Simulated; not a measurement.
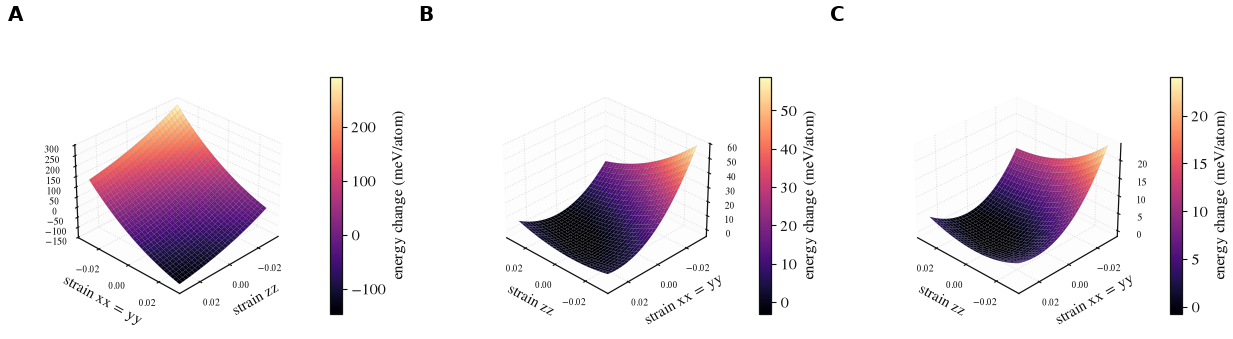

Each panel shows the map of the energy change over strain zz and strain xx = yy for one of these solids: NaI, Fm-3m (No. 225), 33.9 Å³/atom; PbF₂, Fm-3m (No. 225), 17.5 Å³/atom; TaF₃, Pm-3m (No. 221), 14.8 Å³/atom.

Calculation: biaxial strain in the xy plane and strain along z of a crystal, fractional coordinates fixed, by plane-wave density functional theory with PAW datasets, free energies less that of the undisturbed cell, pressure positive in compression. Level: PBE, no spin polarisation.

### Match the panels to the solids.

A is TaF₃ (energy change from −147 meV/atom to 293 meV/atom); B is PbF₂ (energy change from −3.14 meV/atom to 58.82 meV/atom); C is NaI (energy change from −0.77 meV/atom to 24.09 meV/atom).

For NaI, limits of the calculation: reference crystal is not relaxed.

For PbF₂, limits of the calculation: reference crystal is not relaxed.

For TaF₃, limits of the calculation: reference crystal is not relaxed.

Run times: 75 of the runs behind this (PBE single point; inputs of 2 to 4 atoms) needed 1.3 to 20 s of wall time each (median 2.5 s), on one thread of various Arm Neoverse processors. The hosts were shared, and the program was a development build.
